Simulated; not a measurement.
A structure file:

```
Bi Te Br
1.0
     4.04003    0.00000    0.00000
    -2.02001    3.49877    0.00000
     0.00000    0.00000    6.08094
Bi Te Br
1 1 1
Direct
  0.00000 0.00000 0.00739
  0.33333 0.66667 0.30198
  0.66667 0.33333 0.69063
```

### Summarise the structure in words.

The solid is BiTeBr. Its lattice is primitive hexagonal, its space group P3m1 (No. 156). In the cell are 1 Bi, 1 Te, 1 Br, which makes 1 formula unit. About every Bi there are three Te and three Br in a distorted octahedral arrangement (2.94 Å to Te, 3.03 Å to Br). The Te atoms are each bonded to three Bi in a trigonal pyramidal arrangement at 2.94 Å. The neighbours of Br are three Bi in a trigonal pyramidal arrangement at 3.03 Å. The bonds build BiTeBr layers parallel to (001).

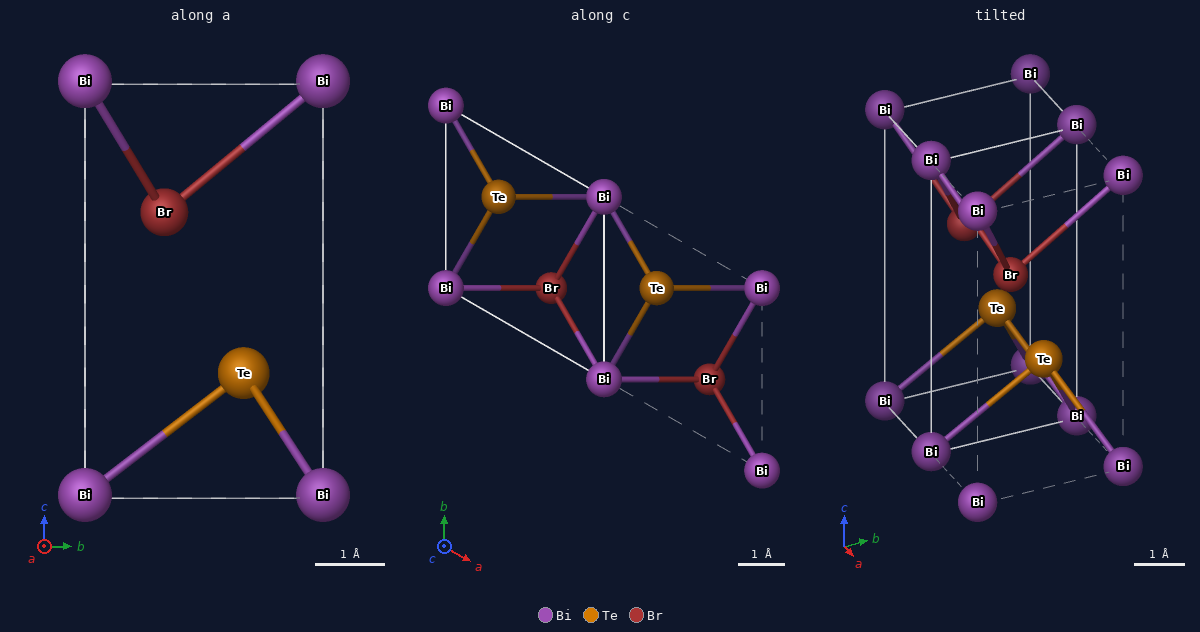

The structure above is drawn in ball-and-stick style and viewed along the a axis, along the c axis and slightly off an axis. 2×1×1 cells are drawn; the solid outline is the conventional unit cell. Colours: bismuth purple, tellurium orange, bromine brown.

The structure was taken from a structure listed in the Materials Project. It was relaxed with the program, DFT PBE, scalar-relativistic, plane waves, PAW under a constraint or pressure on the cell, so some stress remains.

At this level of theory the cell isn't at rest (compressed, at 10 GPa), so its distances can differ from those at equilibrium, the more so the softer the solid.

Timing: the run behind this (3 atoms in its input) took 48 s of wall time on one thread (processor not recorded). The program was a development build.
